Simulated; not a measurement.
A series of calculations on MoP

Part 1: Relaxation

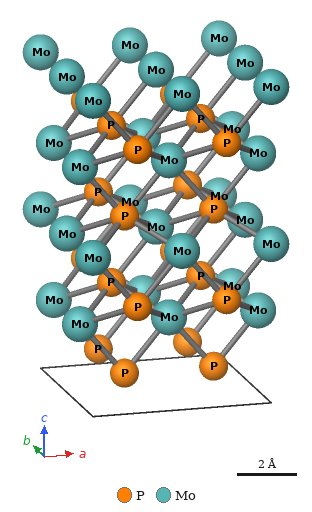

A slab of composition MoP (cut from the P-6m2 phase), before the relaxation. A ball-and-stick model of the 2 × 2 repeat of the cell, outlined in the plane, without the vacuum, seen slightly off an axis.

Case: (1 0 0) slab, atoms relaxed. The slab is the (1 0 0) face of MoP.

All numbers below come from DFT PBE, scalar-relativistic, plane waves, PAW.

Input file:
```yaml
crystal:
  lattice:
    - [3.19522666, 0.0, 0.0]
    - [0.0, 3.2410431082, 0.0]
    - [0.0, 0.0, 25.2916941103]
  atoms:
    - { symbol: P, position: [0.5, 0.5, 0.2965400407] }
    - { symbol: Mo, position: [0.0, 0.5, 0.3705254804] }
    - { symbol: P, position: [0.5, 0.0, 0.4075182003] }
    - { symbol: Mo, position: [0.0, 0.0, 0.4815036401] }
    - { symbol: P, position: [0.5, 0.5, 0.5184963599] }
    - { symbol: Mo, position: [0.0, 0.5, 0.5924817997] }
    - { symbol: P, position: [0.5, 0.0, 0.6294745196] }
    - { symbol: Mo, position: [0.0, 0.0, 0.7034599593] }
basis:
  ecutwfc: 420
kpoints:
  mp_grid: { grid: [11, 11, 1] }
hamiltonian:
  xc: pbe
scf:
  occupations: { method: gaussian, width: 0.1 }
output:
  forces: true
  eigenvalues: true
relax:
  adjacent_minimum: "off"
  f_tol: 0.02
  max_steps: 60
efield:
  axis: 3
  dipole_correction: true
  ramp_width: 0.04
```

Launched with:
```bash
dft run input.yaml --threads 1 --pin off --max-ram 2560MiB --backend cpu --events-out ev --progress --plain --runs-dir out
```

### What does the optimiser find from here?

Over 4 geometry steps the energy falls by 0.214 eV per cell of the calculation. The largest force component goes from 1.9 to 0.0026 eV/Å. The largest move relative to the layer's centre is that of Mo8, 0.15 Å along the normal (−c). By element the largest moves are Mo 0.15 Å, P 0.05 Å. The lattice vectors keep their values. Some distances before and after: P7–Mo8 2.460 → 2.312 Å, Mo4–P5 2.460 → 2.466 Å, Mo2–P3 2.460 → 2.456 Å. Bond angles that change, for instance: Mo8–P7–Mo8 81.0° → 87.4°, P7–Mo8–P7 81.0° → 87.4°. The run took 98 s on 1 thread of Intel(R) Xeon(R) 6975P-C (Granite Rapids), with other jobs on the host, peak memory 0.66 GiB.

History of the run:

```tsv
step	E − E(0), meV/atom	largest force component, eV/Å
0	0.00	1.9345
1	-24.63	0.4554
2	-26.47	0.1121
3	-26.75	0.0461
4	-26.77	0.0026
```

After the run, drawn alike:

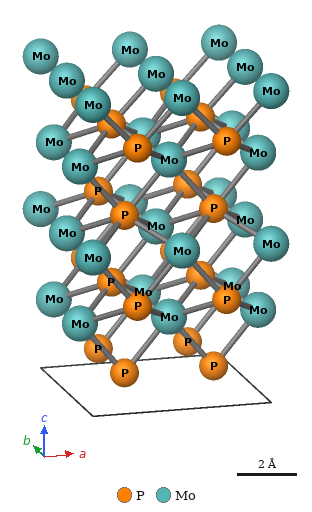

Part 2: Relaxation

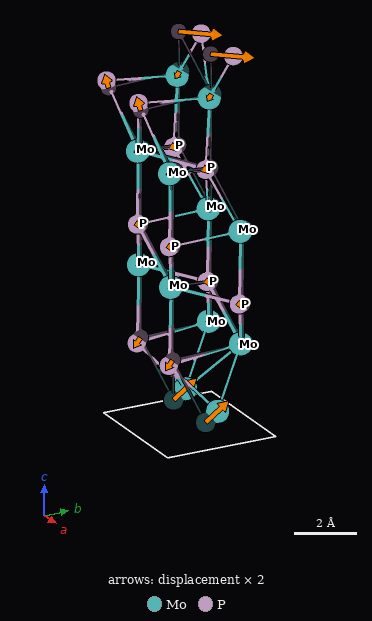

This is a relaxation of a slab of composition MoP (cut from the P-6m2 phase). The starting structure is drawn faded, the final one solid; orange arrows show the displacements, 2 times their true length.

Style: ball-and-stick. Shown: the 2 × 1 repeat of the cell, outlined in the plane, without the vacuum, slightly off an axis.

Case: (1 0 1) slab, atoms relaxed. The slab is the (1 0 1) face of MoP.

Computed with DFT PBE, scalar-relativistic, plane waves, PAW.

The input:
```yaml
crystal:
  lattice:
    - [3.2410431082, 0.0, 0.0]
    - [-1.6205215541, 4.2529688137, 0.0]
    - [0.0, 0.0, 27.3010364731]
  atoms:
    - { symbol: Mo, position: [0.7177792443, 0.4355584886, 0.2747148449] }
    - { symbol: P, position: [0.1492619479, 0.2985238958, 0.3390820321] }
    - { symbol: Mo, position: [0.4355584886, 0.8711169772, 0.3519554695] }
    - { symbol: P, position: [0.8670411922, 0.7340823844, 0.4163226567] }
    - { symbol: Mo, position: [0.1533377329, 0.3066754658, 0.4291960941] }
    - { symbol: P, position: [0.5848204365, 0.169640873, 0.4935632813] }
    - { symbol: Mo, position: [0.8711169772, 0.7422339545, 0.5064367187] }
    - { symbol: P, position: [0.3025996808, 0.6051993616, 0.5708039059] }
    - { symbol: Mo, position: [0.5888962215, 0.1777924431, 0.5836773433] }
    - { symbol: P, position: [0.0203789251, 0.0407578503, 0.6480445305] }
    - { symbol: Mo, position: [0.3066754658, 0.6133509317, 0.6609179679] }
    - { symbol: P, position: [0.7381581694, 0.4763163389, 0.7252851551] }
basis:
  ecutwfc: 420
kpoints:
  mp_grid: { grid: [11, 8, 1] }
hamiltonian:
  xc: pbe
scf:
  occupations: { method: gaussian, width: 0.1 }
output:
  forces: true
  eigenvalues: true
  write_density: true
  write_potential: true
  elf: true
  volumetric_format: npy
relax:
  adjacent_minimum: "off"
  f_tol: 0.02
  max_steps: 60
efield:
  axis: 3
  dipole_correction: true
  ramp_width: 0.04
```

Launched with:
```bash
dft run input.yaml --threads 1 --pin off --max-ram 2560MiB --backend cpu --events-out ev --progress --plain --runs-dir out
```

> Which element moves most?

Phosphorus: up to 0.78 Å, against 0.54 Å for molybdenum.

> Describe the change and its energy.

The atom that moves furthest relative to the layer's centre is P12 (0.78 Å at 81° to the normal (−c side)). By element the largest moves are P 0.78 Å, Mo 0.54 Å. The cell stays as it was. Near-neighbour distances that change, for instance: P10–P12 3.195 → 2.331 Å, Mo1–Mo3 3.241 → 2.745 Å, Mo9–P10 2.460 → 2.644 Å, P2–Mo5 2.460 → 2.615 Å. Among the angles between lasting bonds that change: P10–Mo11–P12 135.3° → 110.9°, P10–Mo11–P12 81.0° → 57.5°, Mo1–P2–Mo3 135.3° → 157.0°. The energy falls by 1.026 eV per cell of the calculation in 10 accepted moves (12 points after the start). The largest force component goes from 2.6 to 0.013 eV/Å. The line search rejected the trial steps at points 9, 11 of the run, counted from 0.

Part 3: A change

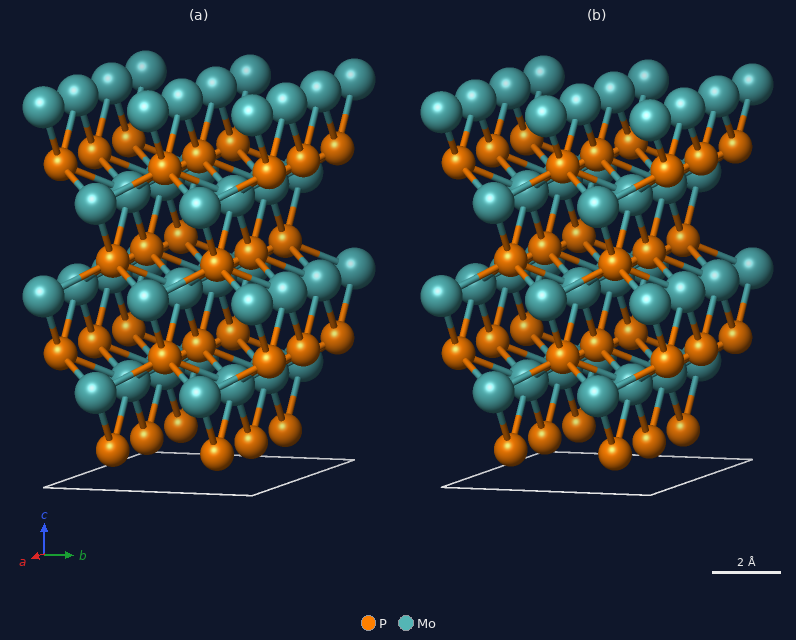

Left: a (1 0 0) slab of MoP as cut from the relaxed bulk. Right: the same structure after one change, at the same scale. Style: ball-and-stick. Shown: the 3 × 2 repeat of the cell, outlined in the plane, without the vacuum, slightly off an axis.

Theory: DFT PBE, scalar-relativistic, plane waves, PAW. (plane-wave cutoff 420 eV; occupations gaussian; smearing width 0.1 eV; no spin polarisation) The k-mesh is chosen for each cell (11×11×12, 11×11×1).

The atoms of the slab are relaxed at the bulk's in-plane cell.

What does the change do?

The surface energy (mean of the two faces) falls from 4.00 to 3.84 J/m². The top spacing, between the Mo and P planes, goes from 1.87 to 1.67 Å (−10.7 %), the bottom one (P to Mo) from 1.87 to 1.88 Å (+0.6 %). The work function of the top face goes from 4.28 to 4.13 eV. The cell stays as it was. The largest move relative to the layer's centre is that of a Mo atom, 0.15 Å along the normal (−c). Largest moves by element: Mo 0.15 Å, P 0.05 Å. Near-neighbour distances before and after: Mo–P 2.460 → 2.312 to 2.472 Å.
